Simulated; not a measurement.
Take the following structure.

```
CELL_PARAMETERS angstrom
3.62783 0.00000 0.00000
0.00000 5.88570 0.00000
0.00000 0.00000 26.51991
ATOMIC_POSITIONS crystal
Zr 0.50000 0.00000 0.28281
S 0.00000 0.75318 0.32230
S 0.50000 0.24682 0.36179
Zr 0.00000 0.00000 0.40128
S 0.50000 0.75318 0.44077
S 0.00000 0.24682 0.48026
Zr 0.50000 0.00000 0.51974
S 0.00000 0.75318 0.55923
S 0.50000 0.24682 0.59872
Zr 0.00000 0.00000 0.63821
S 0.50000 0.75318 0.67770
S 0.00000 0.24682 0.71719
```

Characterise the structure given above.

Formula: ZrS$_{2}$. Cell content: 4 Zr, 8 S, that is 4 formula units. Neighbours within bonding distance: Zr 3 to 6 (mean 5.2) and S 1 to 3 (mean 2.6). Some metal-metal contacts may not be counted. The bonds build ZrS2 chains along [100].

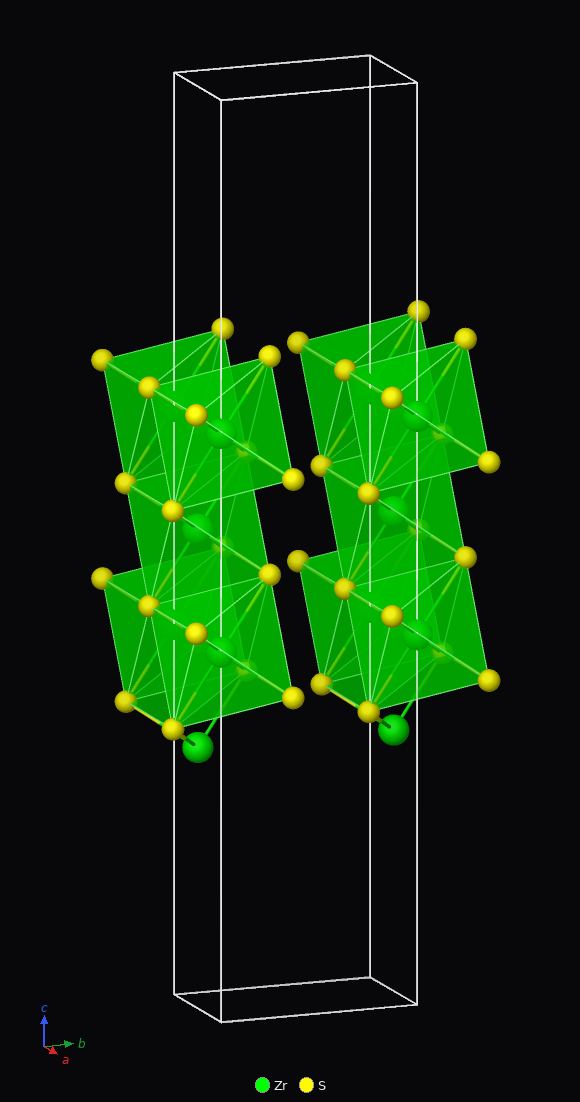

This polyhedral model is shown slightly off an axis. Lines trace the edges of the simulation cell. Some atoms of the next cells are drawn as well.

The structure was taken from a structure based on an entry of the Crystallography Open Database, from which, or from its relaxed cell, a slab was cut. Earlier steps of the study may have refined or changed the cell and positions. It went into a calculation with the program.

At this level of theory the cell isn't at rest (forces up to 2.3 eV/Å), so its distances can differ from those at equilibrium, the more so the softer the solid.

The PBEsol single point behind this (12 atoms in its input) took 55 s (wall time) on one thread (processor not recorded). The command was `dft run input.yaml --threads 1 --pin off --max-ram 3072MiB --backend cpu --events-out ev --progress --plain --runs-dir out`. The program was a development build.
